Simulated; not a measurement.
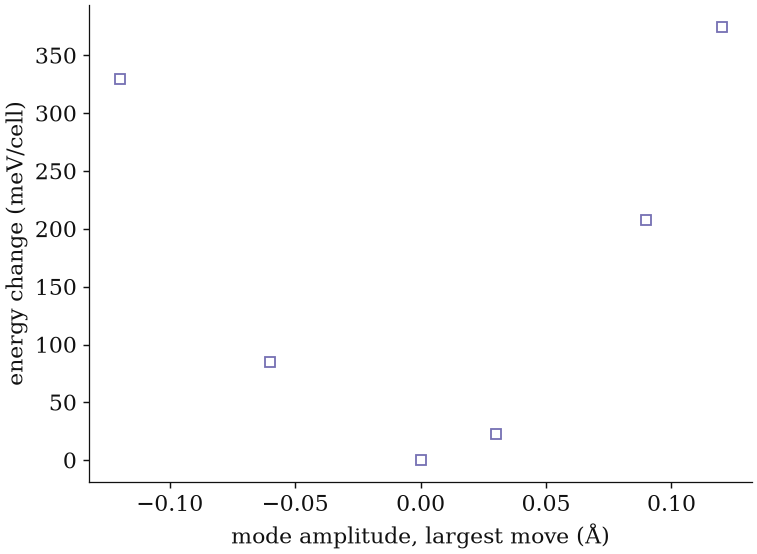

The figure shows the energy change against mode amplitude.

How it was computed, with an electronic-structure code: a normal mode of the cell frozen into a crystal at growing amplitude, by plane-wave density functional theory with PAW datasets, free energies less that of the undisturbed cell, pressure positive in compression; scalar-relativistic. Level: PBEsol, no spin polarisation.

### For which of these solids was it computed?
A. TiC, Fm-3m (No. 225), 9.9 Å³/atom
B. WSe₂, P-6m2 (No. 187), 30.0 Å³/atom
C. Co₂Ge, P6_3/mmc (No. 194), 11.1 Å³/atom

B, WSe₂: energy change from 0.0 meV/cell to 375.0 meV/cell. The others give: TiC, energy change from 0.0 meV/cell to 1460.2 meV/cell; Co₂Ge, energy change from 0.0 meV/cell to 594.9 meV/cell.

For Co₂Ge, limits of the calculation: no spin polarisation, a magnetic state may lie lower.

Run times: 24 of the runs behind this (PBEsol single point; inputs of 4 to 9 atoms) took 11 to 31 s of wall time each (median 21 s), on 1 to 2 threads of various Arm Neoverse and Intel Xeon processors. The hosts were shared, so the times are rough. The program was a development build.
